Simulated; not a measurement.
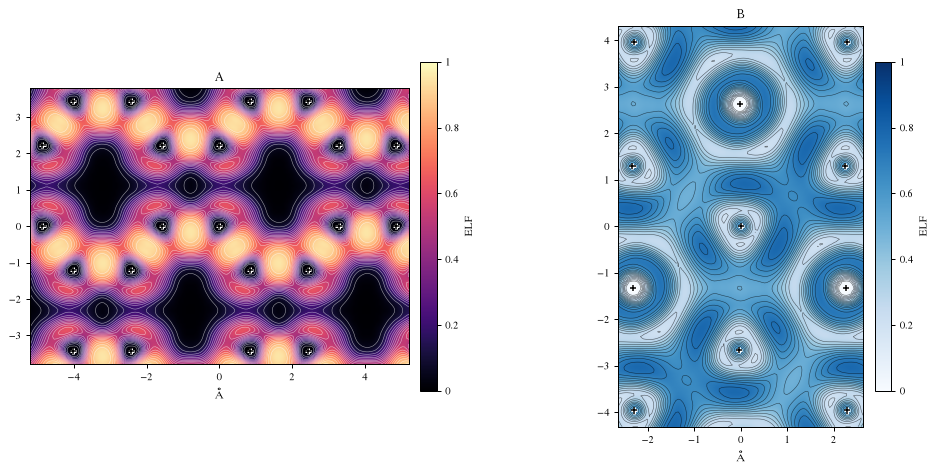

The electron localisation function of 2 systems, each on a plane through atoms (crosses mark nuclei in the plane).

These are results of an electronic-structure code, DFT r2SCAN, scalar-relativistic, plane waves, PAW, not measurements.

System 1: C, the (101) plane of the conventional cell. Space group Im-3m; a cell that goes back to a database of computed crystals (as listed there, or changed since), not necessarily the ambient phase.

```
C
1.0
     4.85822    0.00000    0.00000
     0.00000    4.85822    0.00000
     0.00000    0.00000    4.85822
C
16
Direct
  0.83727 0.16273 0.16273
  0.33727 0.66273 0.66273
  0.33727 0.33727 0.33727
  0.83727 0.83727 0.83727
  0.16273 0.83727 0.16273
  0.66273 0.33727 0.66273
  0.16273 0.16273 0.83727
  0.66273 0.66273 0.33727
  0.33727 0.66273 0.33727
  0.83727 0.16273 0.83727
  0.16273 0.16273 0.16273
  0.66273 0.66273 0.66273
  0.66273 0.33727 0.33727
  0.16273 0.83727 0.83727
  0.33727 0.33727 0.66273
  0.83727 0.83727 0.16273
```

System 2: Si2W, the (001) plane of the conventional cell. Space group C222; a cell that goes back to a database of computed crystals (as listed there, or changed since), not necessarily the ambient phase; not relaxed (largest force 1.8 eV/Å); computed pressure about −5 GPa in this cell.

```xyz
36
Lattice="2.2898 3.9661 0.0000 -6.8695 3.9661 0.0000 0.0000 0.0000 13.7183" Properties=species:S:1:pos:R:3 pbc="T T T"
Si   -2.2898    2.6685    1.3515
Si   -4.5797    6.6346    1.3515
Si   -2.2898    2.6685    7.9607
Si   -4.5797    6.6346    7.9607
Si   -1.1660    3.3173    3.5546
Si   -5.7457    3.3173    3.5546
Si   -1.1660    3.3173   10.1638
Si   -5.7457    3.3173   10.1638
Si    1.1660    3.3173   12.3668
Si   -3.4137    3.3173   12.3668
Si    1.1660    3.3173    5.7576
Si   -3.4137    3.3173    5.7576
Si    0.0000    1.2977    1.3515
Si   -2.2899    5.2638    1.3515
Si    0.0000    1.2977    7.9607
Si   -2.2899    5.2638    7.9607
Si   -1.1239    0.6489    3.5546
Si   -3.4137    4.6150    3.5546
Si   -1.1239    0.6489   10.1638
Si   -3.4137    4.6150   10.1638
Si   -1.1660    4.6149   12.3668
Si   -5.7457    4.6149   12.3668
Si   -1.1660    4.6149    5.7576
Si   -5.7457    4.6149    5.7576
W    -1.1449    1.9831   12.3668
W    -3.4348    5.9492   12.3668
W    -1.1449    1.9831    5.7576
W    -3.4348    5.9492    5.7576
W     1.1449    1.9831    3.5546
W    -3.4348    1.9831    3.5546
W     1.1449    1.9831   10.1638
W    -3.4348    1.9831   10.1638
W     0.0000    3.9661    1.3515
W    -4.5797    3.9661    1.3515
W     0.0000    3.9661    7.9607
W    -4.5797    3.9661    7.9607
```

**Match each panel to its system.**

Panel A is system 1, C: the plane holds C. C–C (1.47 Å): the ELF peaks at about 0.95 between the atoms, as expected for localised, covalent bonding. Panel B is system 2, Si2W: the plane holds Si and W. Si–W (2.63 Å): the ELF peaks at about 0.80 in the valence shell of Si, 0.9 Å from its nucleus, and is about 0.45 at the midpoint.

Wall time of the runs: r2SCAN cell relaxation (8 atoms), 9.6 s; r2SCAN single point (18 atoms), 2 min. They ran on 2 threads of Arm Neoverse V2. Launch command: `dft run input.yaml --threads 2 --pin off --max-ram 5120MiB --backend cpu --events-out ev --progress --plain --runs-dir out`. Each time covers all that its run computed. The hosts were shared, and the program was a development build.
